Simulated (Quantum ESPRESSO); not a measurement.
**Run report: Ba, geometry relaxation (part 3 of 4)**

Ba (P-1, 2 atoms in the cell); Kohn-Sham DFT of a periodic cell, BLYP, unnamed-code NC SR PBE, no spin polarisation (Quantum ESPRESSO 7.5); cutoff 775.52 eV, 6×5×5 k-mesh, cold smearing of 0.2 eV. The structure derives from a Materials Project entry.

Geometry of the input (Å; fractional positions):
```
-3.9177  0.0000  0.0000
0.0000  3.9177  3.9177
0.0000  3.9177  -3.9177
Ba 0.9990  0.0365  0.9977
Ba 0.0010  0.4635  0.5023
```

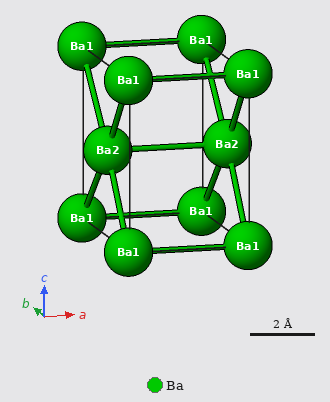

**Figure 1.** The geometry at step 4 of the log (ball-and-stick view of the cell of the calculation, seen slightly off an axis; atoms are numbered from 1 in the order of the input).

What the program printed, continued
```
   -22.4669 -22.4356  -7.9489  -7.8828  -7.8323  -7.8001  -7.5102  -7.3460
     6.1532   6.2385   7.1516   7.5641   7.9700   8.6369   8.6561   8.8376

          k =-0.3333 0.4000 0.0000 (  5892 PWs)   bands (ev):

   -22.4568 -22.4448  -8.0374  -7.9832  -7.8643  -7.8458  -7.3205  -7.2555
     6.0270   6.0315   6.9659   7.2914   8.6068   8.8901   9.1293   9.5893

          k = 0.5000 0.0000 0.0000 (  5922 PWs)   bands (ev):

   -22.4977 -22.3734  -8.1341  -7.9220  -7.9178  -7.9178  -7.2997  -7.2997
     5.9707   6.5388   6.5392   6.5392   7.1910   7.6143   9.1797   9.1797

          k = 0.5000 0.1000-0.1000 (  5904 PWs)   bands (ev):

   -22.4858 -22.3852  -8.1134  -7.9418  -7.8698  -7.8633  -7.3714  -7.3638
     6.3496   6.4428   6.6936   6.8322   7.1512   7.4791   8.6886   9.9071

          k = 0.5000 0.2000-0.2000 (  5900 PWs)   bands (ev):

   -22.4548 -22.4163  -8.0596  -7.9941  -7.7341  -7.7165  -7.5448  -7.5260
     6.3824   6.6102   7.1459   7.3115   7.5389   7.8538   8.3041   9.5652

          k = 0.5000 0.2000 0.0000 (  5906 PWs)   bands (ev):

   -22.4761 -22.3947  -8.0963  -7.9574  -7.9532  -7.6934  -7.5631  -7.2764
     6.1356   6.5496   6.6952   7.1308   7.1309   7.8827   9.3288   9.5122

          k = 0.5000 0.3000-0.1000 (  5898 PWs)   bands (ev):

   -22.4508 -22.4197  -8.0522  -7.9991  -7.9219  -7.7761  -7.4897  -7.3274
     5.9818   6.1737   7.1801   7.7763   7.8123   8.5378   8.5647   8.7450

          k = 0.5000 0.4000 0.0000 (  5902 PWs)   bands (ev):

   -22.4408 -22.4289  -8.0338  -8.0135  -8.0093  -7.9554  -7.3024  -7.2382
     5.6707   5.7389   7.1984   7.6071   8.7548   8.7558   9.6122   9.7320

          k = 0.0000 0.1000 0.1000 (  5897 PWs)   bands (ev):

   -22.5505 -22.4470  -7.9699  -7.9620  -7.4488  -7.4394  -7.3616  -7.2481
     4.4346   5.8525   6.7677   6.8934   7.0911   9.6752   9.6784   9.7017

          k = 0.0000 0.2000 0.2000 (  5903 PWs)   bands (ev):

   -22.5185 -22.4790  -7.8305  -7.8087  -7.6328  -7.6095  -7.3262  -7.2829
     5.2117   5.9993   6.9953   7.1203   7.6356   8.6869   8.9019   9.1405

          k = 0.0000 0.0000 0.2000 (  5892 PWs)   bands (ev):

   -22.5405 -22.4568  -8.0579  -7.7847  -7.6512  -7.3505  -7.3473  -7.2586
     4.6808   6.1232   6.7921   6.9164   7.2255   8.8204   9.4804   9.7510

          k = 0.0000 0.3000 0.1000 (  5893 PWs)   bands (ev):

   -22.5144 -22.4824  -8.0270  -7.8753  -7.5716  -7.4012  -7.3216  -7.2865
     5.3480   6.1607   7.0099   7.0869   7.6845   7.8883   9.3892   9.4583

          k = 0.0000-0.1000 0.3000 (  5893 PWs)   bands (ev):

   -22.5144 -22.4824  -8.0270  -7.8753  -7.5716  -7.4012  -7.3216  -7.2865
     5.3480   6.1607   7.0099   7.0869   7.6845   7.8883   9.3904   9.4583

          k = 0.0000-0.1000-0.3000 (  5893 PWs)   bands (ev):

   -22.5144 -22.4824  -8.0270  -7.8753  -7.5716  -7.4012  -7.3216  -7.2865
     5.3480   6.1607   7.0099   7.0869   7.6845   7.8883   9.3905   9.4585

          k = 0.0000 0.0000 0.4000 (  5848 PWs)   bands (ev):

   -22.5041 -22.4919  -8.1197  -8.0637  -7.3745  -7.3100  -7.3068  -7.2966
     5.7132   6.1498   7.1200   7.3051   7.3396   7.7391   9.2223   9.3060

          k = 0.1667 0.1000 0.1000 (  5902 PWs)   bands (ev):

   -22.5345 -22.4317  -7.9454  -7.9377  -7.5644  -7.4332  -7.4287  -7.4207
     4.8333   6.0171   7.0111   7.1967   7.6539   8.2192   8.4581   9.9779

          k =-0.1667-0.1000 0.1000 (  5902 PWs)   bands (ev):

   -22.5345 -22.4317  -7.9454  -7.9377  -7.5644  -7.4331  -7.4288  -7.4207
     4.8333   6.0171   7.0111   7.1967   7.6539   8.2192   8.4581   9.9779

          k =-0.1667 0.1000 0.1000 (  5902 PWs)   bands (ev):

   -22.5345 -22.4317  -7.9454  -7.9377  -7.5644  -7.4332  -7.4287  -7.4207
     4.8333   6.0171   7.0111   7.1967   7.6539   8.2192   8.4581   9.9779

          k = 0.1667 0.2000 0.2000 (  5887 PWs)   bands (ev):

   -22.5027 -22.4635  -7.8073  -7.7860  -7.6132  -7.5889  -7.5207  -7.4724
     5.5798   6.2244   7.4910   7.5685   7.7129   8.3270   8.7206   9.2402

          k =-0.1667-0.2000 0.2000 (  5887 PWs)   bands (ev):

   -22.5027 -22.4635  -7.8073  -7.7860  -7.6132  -7.5889  -7.5207  -7.4724
     5.5798   6.2244   7.4910   7.5686   7.7129   8.3270   8.7206   9.2402

          k =-0.1667 0.2000 0.2000 (  5887 PWs)   bands (ev):

   -22.5027 -22.4635  -7.8073  -7.7860  -7.6132  -7.5889  -7.5207  -7.4724
     5.5798   6.2244   7.4910   7.5685   7.7129   8.3270   8.7206   9.2403

          k = 0.1667 0.2000 0.0000 (  5896 PWs)   bands (ev):

   -22.5246 -22.4414  -8.0322  -7.7624  -7.6309  -7.5494  -7.4448  -7.3298
     5.0697   6.2535   7.0666   7.4850   7.5366   7.9565   8.6607   9.3443

          k = 0.1667 0.0000 0.2000 (  5896 PWs)   bands (ev):

   -22.5246 -22.4414  -8.0322  -7.7624  -7.6309  -7.5494  -7.4448  -7.3298
     5.0697   6.2535   7.0666   7.4850   7.5366   7.9565   8.6608   9.3441

          k = 0.1667 0.0000-0.2000 (  5896 PWs)   bands (ev):

   -22.5246 -22.4414  -8.0322  -7.7624  -7.6309  -7.5494  -7.4448  -7.3298
     5.0697   6.2535   7.0666   7.4850   7.5366   7.9565   8.6607   9.3443

          k = 0.1667 0.3000 0.1000 (  5894 PWs)   bands (ev):

   -22.4987 -22.4669  -8.0012  -7.8512  -7.5525  -7.5173  -7.4759  -7.3827
     5.7054   6.4041   7.3676   7.3976   7.7783   7.9271   8.3504   9.0273

          k =-0.1667-0.3000 0.1000 (  5894 PWs)   bands (ev):

   -22.4987 -22.4669  -8.0012  -7.8512  -7.5525  -7.5173  -7.4759  -7.3827
     5.7054   6.4041   7.3676   7.3977   7.7783   7.9272   8.3504   9.0272

          k = 0.1667-0.1000 0.3000 (  5894 PWs)   bands (ev):

   -22.4987 -22.4669  -8.0012  -7.8512  -7.5525  -7.5173  -7.4759  -7.3827
     5.7054   6.4041   7.3675   7.3978   7.7783   7.9271   8.3504   9.0273

          k = 0.1667 0.1000-0.3000 (  5894 PWs)   bands (ev):

   -22.4987 -22.4669  -8.0012  -7.8512  -7.5525  -7.5173  -7.4759  -7.3827
     5.7054   6.4041   7.3676   7.3977   7.7783   7.9272   8.3504   9.0272

          k =-0.1667-0.1000-0.3000 (  5894 PWs)   bands (ev):

   -22.4987 -22.4669  -8.0012  -7.8512  -7.5525  -7.5173  -7.4759  -7.3827
     5.7054   6.4041   7.3674   7.3979   7.7782   7.9272   8.3504   9.0273

          k =-0.1667 0.1000 0.3000 (  5894 PWs)   bands (ev):

   -22.4987 -22.4669  -8.0012  -7.8512  -7.5525  -7.5173  -7.4759  -7.3827
     5.7054   6.4041   7.3676   7.3976   7.7783   7.9271   8.3504   9.0273

          k = 0.1667-0.3000-0.1000 (  5894 PWs)   bands (ev):

   -22.4987 -22.4669  -8.0012  -7.8512  -7.5525  -7.5173  -7.4759  -7.3827
     5.7054   6.4041   7.3674   7.3979   7.7782   7.9272   8.3504   9.0273

          k = 0.1667 0.4000 0.0000 (  5882 PWs)   bands (ev):

   -22.4884 -22.4763  -8.0926  -8.0372  -7.5037  -7.4886  -7.3564  -7.2898
     6.0742   6.6344   6.8708   7.1455   7.6638   7.7485   8.5182   9.3632

          k = 0.1667 0.0000 0.4000 (  5882 PWs)   bands (ev):

   -22.4884 -22.4763  -8.0926  -8.0372  -7.5037  -7.4886  -7.3564  -7.2898
     6.0742   6.6344   6.8708   7.1455   7.6637   7.7486   8.5182   9.3631

          k = 0.1667 0.0000-0.4000 (  5882 PWs)   bands (ev):

   -22.4884 -22.4763  -8.0926  -8.0372  -7.5037  -7.4886  -7.3564  -7.2898
     6.0742   6.6344   6.8708   7.1455   7.6638   7.7485   8.5182   9.3630

          k = 0.3333 0.1000 0.1000 (  5915 PWs)   bands (ev):

   -22.5022 -22.4008  -7.9386  -7.8956  -7.8884  -7.7786  -7.3908  -7.3829
     5.6743   6.3871   7.0033   7.0966   7.2931   7.6534   9.1159   9.5946

          k =-0.3333-0.1000 0.1000 (  5915 PWs)   bands (ev):

   -22.5022 -22.4008  -7.9386  -7.8956  -7.8884  -7.7786  -7.3908  -7.3829
     5.6743   6.3871   7.0033   7.0966   7.2931   7.6534   9.1159   9.5946

          k =-0.3333 0.1000 0.1000 (  5915 PWs)   bands (ev):

   -22.5022 -22.4008  -7.9386  -7.8956  -7.8884  -7.7786  -7.3908  -7.3829
     5.6743   6.3871   7.0033   7.0966   7.2931   7.6534   9.1159   9.5946

          k = 0.3333 0.2000 0.2000 (  5907 PWs)   bands (ev):

   -22.4708 -22.4321  -7.8891  -7.8296  -7.7565  -7.7399  -7.5665  -7.5472
     6.2133   6.4166   7.5017   7.6027   7.7760   7.8531   8.5906   9.5281

          k =-0.3333-0.2000 0.2000 (  5907 PWs)   bands (ev):

   -22.4709 -22.4321  -7.8891  -7.8296  -7.7565  -7.7399  -7.5665  -7.5472
     6.2133   6.4166   7.5017   7.6027   7.7760   7.8530   8.5906   9.5194

          k =-0.3333 0.2000 0.2000 (  5907 PWs)   bands (ev):

   -22.4708 -22.4321  -7.8891  -7.8296  -7.7565  -7.7399  -7.5665  -7.5472
     6.2133   6.4166   7.5017   7.6027   7.7760   7.8531   8.5906   9.5281

          k = 0.3333 0.2000 0.0000 (  5915 PWs)   bands (ev):

   -22.4924 -22.4104  -7.9798  -7.9229  -7.7943  -7.7157  -7.5851  -7.2943
     5.8468   6.3546   7.0790   7.1660   7.4301   7.9337   9.1218   9.6722

          k = 0.3333 0.0000 0.2000 (  5915 PWs)   bands (ev):

   -22.4924 -22.4104  -7.9798  -7.9229  -7.7943  -7.7157  -7.5851  -7.2943
     5.8468   6.3546   7.0789   7.1660   7.4302   7.9336   9.1217   9.6718

          k = 0.3333 0.0000-0.2000 (  5915 PWs)   bands (ev):

   -22.4924 -22.4104  -7.9798  -7.9229  -7.7943  -7.7157  -7.5851  -7.2943
     5.8468   6.3546   7.0790   7.1660   7.4301   7.9337   9.1218   9.6718

          k = 0.3333 0.3000 0.1000 (  5894 PWs)   bands (ev):

   -22.4669 -22.4356  -7.9489  -7.8828  -7.8323  -7.8001  -7.5102  -7.3460
     6.1532   6.2385   7.1516   7.5641   7.9700   8.6367   8.6563   8.8376

          k =-0.3333-0.3000 0.1000 (  5894 PWs)   bands (ev):

   -22.4669 -22.4356  -7.9489  -7.8828  -7.8323  -7.8001  -7.5102  -7.3460
     6.1532   6.2385   7.1516   7.5641   7.9700   8.6366   8.6565   8.8376

          k = 0.3333-0.1000 0.3000 (  5894 PWs)   bands (ev):

   -22.4669 -22.4356  -7.9489  -7.8828  -7.8323  -7.8001  -7.5102  -7.3460
     6.1532   6.2385   7.1516   7.5641   7.9700   8.6369   8.6561   8.8376

          k = 0.3333 0.1000-0.3000 (  5894 PWs)   bands (ev):

   -22.4669 -22.4356  -7.9489  -7.8828  -7.8323  -7.8001  -7.5102  -7.3460
     6.1532   6.2385   7.1516   7.5641   7.9700   8.6366   8.6565   8.8376

          k =-0.3333-0.1000-0.3000 (  5894 PWs)   bands (ev):

   -22.4669 -22.4356  -7.9489  -7.8828  -7.8323  -7.8001  -7.5102  -7.3460
     6.1531   6.2385   7.1516   7.5641   7.9700   8.6367   8.6563   8.8377

          k =-0.3333 0.1000 0.3000 (  5894 PWs)   bands (ev):

   -22.4669 -22.4356  -7.9489  -7.8828  -7.8323  -7.8001  -7.5102  -7.3460
     6.1532   6.2385   7.1516   7.5641   7.9700   8.6367   8.6563   8.8376

          k = 0.3333-0.3000-0.1000 (  5894 PWs)   bands (ev):

   -22.4669 -22.4356  -7.9489  -7.8828  -7.8323  -7.8001  -7.5102  -7.3460
     6.1531   6.2385   7.1516   7.5641   7.9700   8.6367   8.6563   8.8376

          k = 0.3333 0.4000 0.0000 (  5892 PWs)   bands (ev):

   -22.4568 -22.4448  -8.0374  -7.9832  -7.8643  -7.8458  -7.3205  -7.2555
     6.0270   6.0316   6.9659   7.2914   8.6068   8.8901   9.1293   9.5901

          k = 0.3333 0.0000 0.4000 (  5892 PWs)   bands (ev):

   -22.4568 -22.4448  -8.0374  -7.9832  -7.8643  -7.8458  -7.3205  -7.2555
     6.0270   6.0315   6.9659   7.2914   8.6068   8.8901   9.1293   9.5892

          k = 0.3333 0.0000-0.4000 (  5892 PWs)   bands (ev):

   -22.4568 -22.4448  -8.0374  -7.9832  -7.8643  -7.8458  -7.3205  -7.2555
     6.0270   6.0316   6.9659   7.2914   8.6068   8.8901   9.1293   9.5888

          k =-0.5000 0.1000 0.1000 (  5904 PWs)   bands (ev):

   -22.4858 -22.3852  -8.1134  -7.9418  -7.8698  -7.8633  -7.3714  -7.3638
     6.3496   6.4428   6.6936   6.8322   7.1512   7.4791   8.6886   9.9071

          k =-0.5000 0.2000 0.2000 (  5900 PWs)   bands (ev):

   -22.4548 -22.4163  -8.0596  -7.9941  -7.7341  -7.7165  -7.5448  -7.5260
     6.3824   6.6102   7.1459   7.3115   7.5389   7.8538   8.3041   9.5651

          k =-0.5000 0.0000 0.2000 (  5906 PWs)   bands (ev):

   -22.4761 -22.3947  -8.0963  -7.9574  -7.9532  -7.6934  -7.5631  -7.2764
     6.1356   6.5496   6.6952   7.1308   7.1309   7.8827   9.3288   9.5122

          k =-0.5000 0.3000 0.1000 (  5898 PWs)   bands (ev):

   -22.4508 -22.4197  -8.0522  -7.9991  -7.9219  -7.7761  -7.4897  -7.3274
     5.9818   6.1737   7.1801   7.7763   7.8123   8.5378   8.5647   8.7450

          k =-0.5000-0.1000 0.3000 (  5898 PWs)   bands (ev):

   -22.4508 -22.4197  -8.0522  -7.9991  -7.9219  -7.7761  -7.4897  -7.3274
     5.9818   6.1737   7.1801   7.7763   7.8123   8.5378   8.5647   8.7450

          k = 0.5000-0.1000-0.3000 (  5898 PWs)   bands (ev):

   -22.4508 -22.4197  -8.0522  -7.9991  -7.9219  -7.7761  -7.4897  -7.3274
     5.9818   6.1737   7.1801   7.7763   7.8123   8.5378   8.5647   8.7450

          k =-0.5000 0.0000 0.4000 (  5902 PWs)   bands (ev):

   -22.4408 -22.4289  -8.0338  -8.0135  -8.0093  -7.9554  -7.3024  -7.2382
     5.6707   5.7389   7.1984   7.6071   8.7548   8.7558   9.6122   9.7321

     the Fermi energy is     6.6112 ev

!    total energy              =    -111.47337628 Ry
     estimated scf accuracy    <          5.7E-15 Ry
     smearing contrib. (-TS)   =       0.00173403 Ry
     internal energy E=F+TS    =    -111.47511031 Ry

     The total energy is F=E-TS. E is the sum of the following terms:
     one-electron contribution =     -26.63712479 Ry
     hartree contribution      =      17.53948144 Ry
     xc contribution           =     -25.72903057 Ry
     ewald contribution        =     -76.64843639 Ry

     convergence has been achieved in   7 iterations

     Forces acting on atoms (cartesian axes, Ry/au):

     atom    1 type  1   force =     0.00024904   -0.00004863    0.00004814
     atom    2 type  1   force =    -0.00024904    0.00004863   -0.00004814

     Total force =     0.000365     Total SCF correction =     0.000000
     Energy error            =      1.3E-07 Ry
     Gradient error          =      2.5E-04 Ry/Bohr

     bfgs converged in   9 scf cycles and   8 bfgs steps
     (criteria: energy <  1.0E-05 Ry, force <  4.0E-04 Ry/Bohr)

     End of BFGS Geometry Optimization

     Final energy             =    -111.4733762836 Ry

     File ./tmp/pwscf.bfgs deleted, as requested
Begin final coordinates

ATOMIC_POSITIONS (bohr)
Ba              -7.3916791849        7.4042737456       -7.4042658908
Ba              -0.0117339993        7.4025526229        0.0008527066
End final coordinates

=------------------------------------------------------------------------------=
   JOB DONE.
=------------------------------------------------------------------------------=
```

Trajectory as extended XYZ (Å, eV, eV/Å), 9 frames, from step=0 to step=8
```
2
Lattice="-3.9177 0.0000 0.0000 0.0000 3.9177 3.9177 0.0000 3.9177 -3.9177" Properties=species:S:1:pos:R:3:forces:R:3 step=0 energy=-1516.56071
Ba   -3.9139    4.0518   -3.7658    0.0043  -0.3606  -0.4141
Ba   -0.0038    3.7836   -0.1519   -0.0043   0.3606   0.4141
2
Lattice="-3.9177 0.0000 0.0000 0.0000 3.9177 3.9177 0.0000 3.9177 -3.9177" Properties=species:S:1:pos:R:3:forces:R:3 step=1 energy=-1516.57278
Ba   -3.9138    4.0444   -3.7744    0.0044  -0.3412  -0.3909
Ba   -0.0039    3.7910   -0.1434   -0.0044   0.3412   0.3909
2
Lattice="-3.9177 0.0000 0.0000 0.0000 3.9177 3.9177 0.0000 3.9177 -3.9177" Properties=species:S:1:pos:R:3:forces:R:3 step=2 energy=-1516.58526
Ba   -3.9137    4.0362   -3.7837    0.0045  -0.3198  -0.3654
Ba   -0.0040    3.7992   -0.1340   -0.0045   0.3198   0.3654
2
Lattice="-3.9177 0.0000 0.0000 0.0000 3.9177 3.9177 0.0000 3.9177 -3.9177" Properties=species:S:1:pos:R:3:forces:R:3 step=3 energy=-1516.60244
Ba   -3.9135    4.0239   -3.7978    0.0046  -0.2874  -0.3273
Ba   -0.0042    3.8115   -0.1200   -0.0046   0.2874   0.3273
2
Lattice="-3.9177 0.0000 0.0000 0.0000 3.9177 3.9177 0.0000 3.9177 -3.9177" Properties=species:S:1:pos:R:3:forces:R:3 step=4 energy=-1516.62471
Ba   -3.9133    4.0055   -3.8188    0.0048  -0.2385  -0.2702
Ba   -0.0044    3.8299   -0.0989   -0.0048   0.2385   0.2702
2
Lattice="-3.9177 0.0000 0.0000 0.0000 3.9177 3.9177 0.0000 3.9177 -3.9177" Properties=species:S:1:pos:R:3:forces:R:3 step=5 energy=-1516.65020
Ba   -3.9128    3.9779   -3.8503    0.0052  -0.1642  -0.1844
Ba   -0.0049    3.8576   -0.0674   -0.0052   0.1642   0.1844
2
Lattice="-3.9177 0.0000 0.0000 0.0000 3.9177 3.9177 0.0000 3.9177 -3.9177" Properties=species:S:1:pos:R:3:forces:R:3 step=6 energy=-1516.67049
Ba   -3.9121    3.9363   -3.8976    0.0058  -0.0510  -0.0551
Ba   -0.0056    3.8991   -0.0201   -0.0058   0.0510   0.0551
2
Lattice="-3.9177 0.0000 0.0000 0.0000 3.9177 3.9177 0.0000 3.9177 -3.9177" Properties=species:S:1:pos:R:3:forces:R:3 step=7 energy=-1516.67255
Ba   -3.9116    3.9181   -3.9183    0.0063  -0.0011   0.0016
Ba   -0.0061    3.9173    0.0006   -0.0063   0.0011  -0.0016
2
Lattice="-3.9177 0.0000 0.0000 0.0000 3.9177 3.9177 0.0000 3.9177 -3.9177" Properties=species:S:1:pos:R:3:forces:R:3 step=8 energy=-1516.67255
Ba   -3.9115    3.9182   -3.9182    0.0064  -0.0013   0.0012
Ba   -0.0062    3.9173    0.0005   -0.0064   0.0013  -0.0012
```

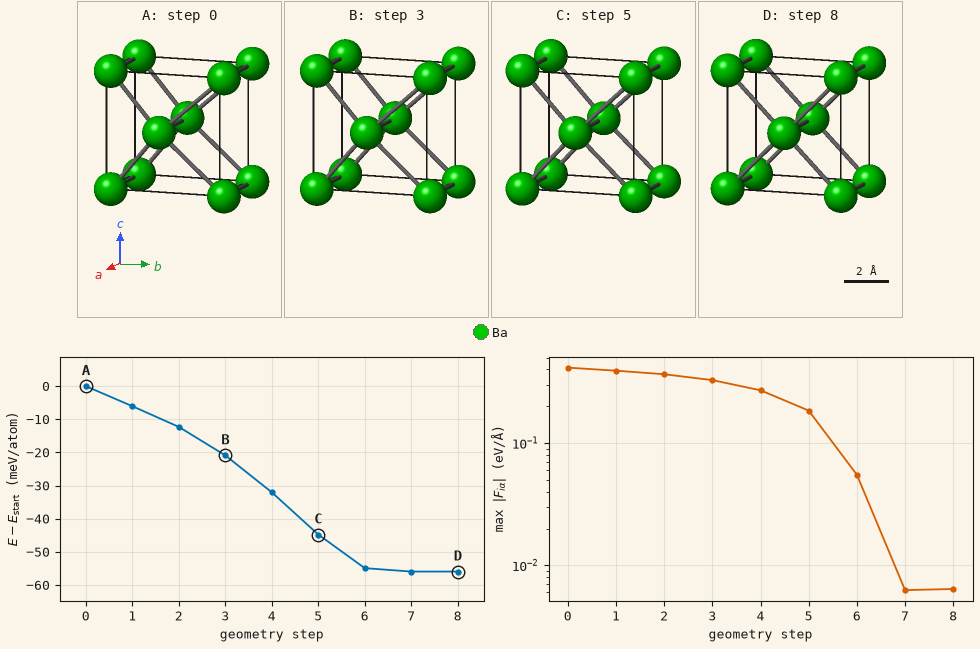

**Figure 2.** Frames of the relaxation (ball-and-stick view of the cell of the calculation, seen slightly off an axis) above the curves, on which the letters mark them (steps are counted from 0).

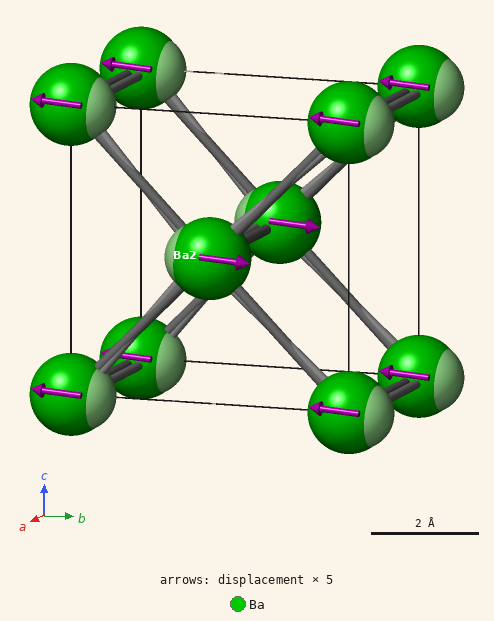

**Figure 3.** Start (faint) and end (solid) with the displacements as pink arrows, magnified 5 times (ball-and-stick view of the cell of the calculation, seen slightly off an axis). The largest moves, 0.20 Å, are those of Ba1 and Ba2. The lattice vectors keep their values. Among the contacts that change: Ba1–Ba2 4.230 → 3.917 Å. Among the angles that change: Ba2–Ba1–Ba2 99.0° → 90.0°, Ba2–Ba1–Ba2 171.1° → 179.6°, Ba2–Ba1–Ba2 82.2° → 90.0°. The space group (tolerance 0.01 Å) goes from P-1 (No. 2) to P4/nmm (No. 129). Over 8 geometry steps the energy falls by 55.9 meV per atom. The largest force component goes from 0.41 to 0.0064 eV/Å. (Atoms are counted from 1 in the order of the input.)

Cost: the BLYP relaxation behind this (2 atoms in its input) took 20 min (wall time) on one thread of Intel Xeon Platinum 8259CL (Skylake/Cascade Lake). The command was `OMP_NUM_THREADS=1 pw.x -in pw.in > pw.out`. The host was shared, so the time is rough.
